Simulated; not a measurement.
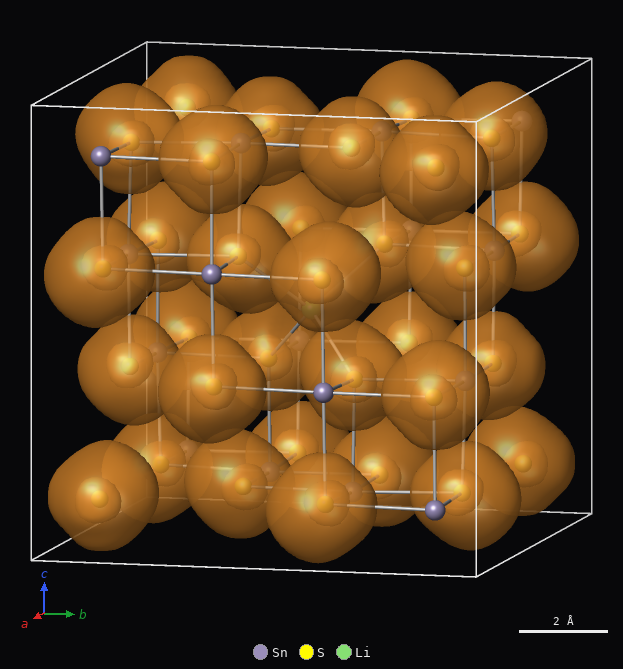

Figure. LiSn$_{16}$S$_{32}$ (cell with a defect). Isosurface of the electron localisation function at 0.7 (orange), seen slightly off an axis. Only the valence region is drawn (cores and ρ < 0.01 e/Å³ removed). Sticks mark near contacts.

Spin-polarised.

The calculation used DFT PBE, scalar-relativistic, plane waves, PAW.

In a PAW calculation such maps are meaningful between the atoms, not at the nuclei.

LiSn$_{16}$S$_{32}$ (cell with a defect), 49 atoms, a = 10.55 Å, b = 10.55 Å, c = 10.55 Å, α = 90.00°, β = 90.00°, γ = 90.00°.

What do the ELF domains correspond to?

The ELF exceeds this value in 32 regions wrapped around S (the valence shell of each), counted in one cell of 49 atoms. Regions shared between cells count once.

Values along some short contacts:
Li–S (2.38 Å): the ELF peaks at about 0.95 in the valence shell of S, 0.9 Å from its nucleus, and is about 0.90 at the midpoint. Sn–S (2.59 Å): the ELF peaks at about 0.85 in the valence shell of S, 0.8 Å from its nucleus, and is about 0.55 at the midpoint.

Run time: the PBE relaxation behind this (49 atoms in its input) took 2 min (wall time) on 4 threads of Intel Xeon Platinum 8488C (Sapphire Rapids), with a peak memory of 3.1 GiB. The host was shared, so the time is rough. The program was a development build.
